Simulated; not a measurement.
System: H3CBr.

Space group Cmc2_1. The cell comes from a database of computed structures, not from a measurement.

```
H C Br
1.0
     6.99290    0.00000    0.00000
     0.00000   -5.57157    0.00000
     0.00000    0.00000   -8.08227
H C Br
12 4 4
Direct
  0.00000 0.55871 0.13700
  0.50000 0.05871 0.13700
  0.00000 0.44129 0.63700
  0.50000 0.94129 0.63700
  0.37053 0.86060 0.00098
  0.87053 0.36060 0.00098
  0.12947 0.36060 0.00098
  0.62947 0.86060 0.00098
  0.12947 0.63940 0.50098
  0.62947 0.13940 0.50098
  0.37053 0.13940 0.50098
  0.87053 0.63940 0.50098
  0.00000 0.38516 0.07475
  0.50000 0.88516 0.07475
  0.00000 0.61484 0.57475
  0.50000 0.11484 0.57475
  0.00000 0.13613 0.24659
  0.50000 0.63613 0.24659
  0.00000 0.86387 0.74660
  0.50000 0.36387 0.74660
```

Level of theory: DFT PBE, scalar-relativistic, plane waves, PAW.

Which states lie at the band edges, or at the Fermi level if it is a metal?

Answer. It is gapped, with a Kohn–Sham gap of 4.5 eV on the k-point mesh. The top of the valence band: Br 4p (90 %) by Löwdin projection on a minimal orbital set; in space Br about 90 %, H about 10 % and C little. The bottom of the conduction band: C 2p (35 %), Br 4p (35 %) and C 2s (15 %) by Löwdin projection on a minimal orbital set; in space Br about 60 %, C about 25 % and H about 20 %. The two measures disagree here: the projection uses a minimal set of atomic orbitals, while the spatial cells share out diffuse density by volume.

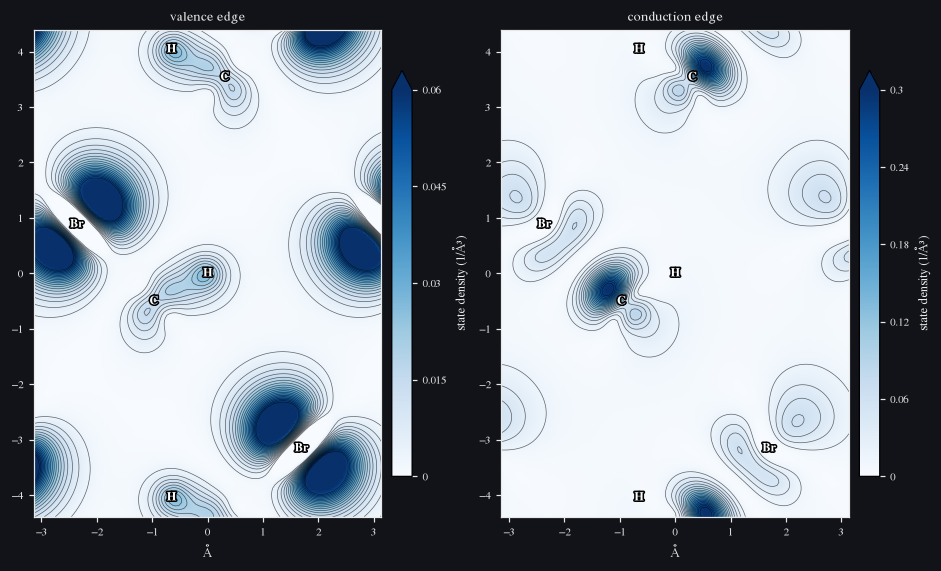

Computed densities of these states (windows −0.6 to 0.0 eV and +4.5 to +5.1 eV about the valence-band maximum) on the (100) plane of the conventional cell.

Core electrons are frozen (PAW), so the fields are smoothed inside the atomic spheres.

Of two timed runs behind this (inputs of 10 atoms), the shorter needed 15 s of wall time and the longer 1.8 min, on 2 threads of Arm Neoverse N1. Launch command: `dft run input.yaml --threads 2 --pin off --max-ram 4096MiB --backend cpu --events-out ev --progress --plain --runs-dir out`. The hosts were shared, and the program was a development build.
